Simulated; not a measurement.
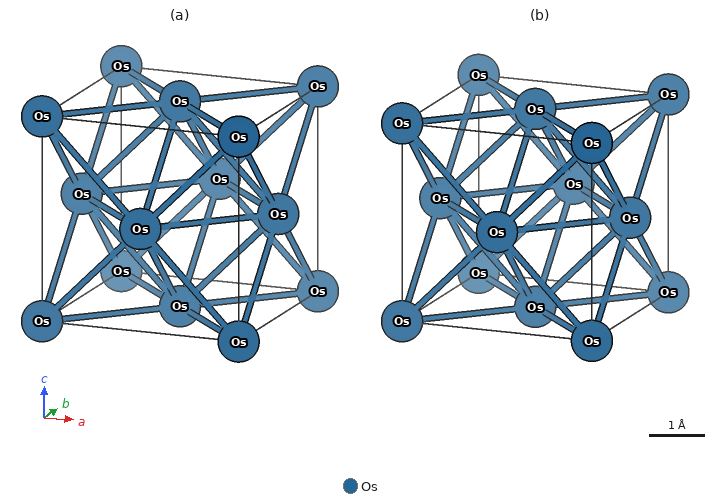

Left: a symmetric starting cell of Os. Right: the same structure after one change, at the same scale. A ball-and-stick model of the conventional cell (4 times the calculation's cell), seen slightly off an axis. Lengths and directions refer to the drawn axes.

The calculation used DFT PBE, scalar-relativistic, plane waves, PAW. Set-up: plane-wave cutoff 420 eV; k-point mesh 18 × 18 × 18; occupations gaussian; smearing width 0.1 eV; no spin polarisation.

Q: What was changed?

A: All lengths are scaled by −3.4 % (volume −9.9 %), the atoms keeping their fractional coordinates. No relaxation follows. The starting cell wasn't computed here and needn't be at equilibrium, so the pressure needn't be due to the change alone.

Q: What does the change do?

A: Some distances before and after: Os–Os 2.751 → 2.656 Å. The space group stays Fm-3m (No. 225). The pressure is 36.7 GPa (not all of it need come from the change, since the unchanged cell can be under pressure at this level too). All forces vanish by symmetry.

Timing: the PBE single point behind this took 5.5 s of wall time on one thread (processor not recorded). Launch command: `dft run input.yaml --threads 1 --pin off --max-ram 1331MiB --backend cpu --events-out ev --progress --plain --runs-dir out`. The program was a development build.
